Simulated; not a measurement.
Input

```
crystal:
  lattice:
    - [2.0, 1.1547005384, 8.44]
    - [-2.0, 1.1547005384, 8.44]
    - [0.0, -2.3094010768, 8.44]
  atoms:
    - { symbol: In, position: [0.8886, 0.8886, 0.8886] }
    - { symbol: In, position: [0.0, 0.0, 0.0] }
    - { symbol: Se, position: [0.1719, 0.1719, 0.1719] }
    - { symbol: Se, position: [0.3835, 0.3835, 0.3835] }
hamiltonian:
  xc: lda
  pseudopotentials: { kind: paw_fr }
magnetization:
  noncollinear: true
  spin_orbit: true
kpoints:
  mp_grid: { grid: [8, 8, 8] }
  band_path:
    path:
      - [[0.0, 0.0, 0.0], [0.5, 0.0, 0.0], [0.5, 0.1791451724, -0.1791451724]]
      - [[0.8208548276, 0.5, 0.1791451724], [0.5, 0.5, 0.5], [0.0, 0.0, 0.0], [0.3395725862, 0.0, -0.3395725862]]
      - [[0.6604274138, 0.3395725862, 0.0], [0.5, 0.5, 0.0], [0.6604274138, 0.6604274138, 0.1791451724], [0.5, 0.5, 0.5]]
      - [[0.5, 0.0, 0.0], [0.8208548276, 0.3395725862, 0.3395725862]]
    npoints: 14
scf:
  occupations: { method: fermi_dirac, width: 0.05 }
  n_extra_bands: 10
output:
  forces: true
  stress: true
  eigenvalues: true
  fatbands: true
  write_density: true
  write_potential: true
  elf: true
  volumetric_format: npy
```

Launched as:

```sh
dft run input.yaml --threads 2 --pin off --max-ram 5120MiB --backend cpu --events-out ev --progress --plain --runs-dir out
```

Below, planes, directions and counts refer to the conventional cell (a = 4.00 Å, b = 4.00 Å, c = 25.32 Å, α = 90.00°, β = 90.00°, γ = 120.00°).

Space group R3m.

These are results of Kohn-Sham DFT of a periodic cell, LDA, spin-orbit coupling, built-in PAW, not measurements.

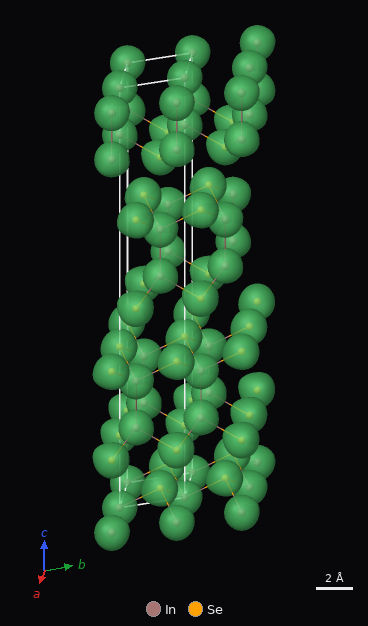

InSe. Isosurface of the valence electron density at 0.5 e/Å³ (green), seen at an oblique angle. Sticks mark near contacts.

The density is the valence pseudo-density of a PAW calculation; it isn't the true density close to the nuclei.

How is the density connected at this value?

At this value the density breaks into separate islands; it holds about 80 % of the electrons treated as valence (semicore included). It bridges none of the near contacts. It is pinched off along the shortest In–Se (2.63 Å) and In–In (2.82 Å) contacts. On the grid the lowest density along these lines, outside the cores, is 0.4 e/Å³ (In–Se, 2.63 Å) and 0.32 e/Å³ (In–In, 2.82 Å).

Cost: the LDA band structure with spin-orbit coupling behind this (4 atoms in its input) took 4 min of wall time on 2 threads of Arm Neoverse V1, with a peak memory of 1.5 GiB. The host was shared, and the program was a development build.
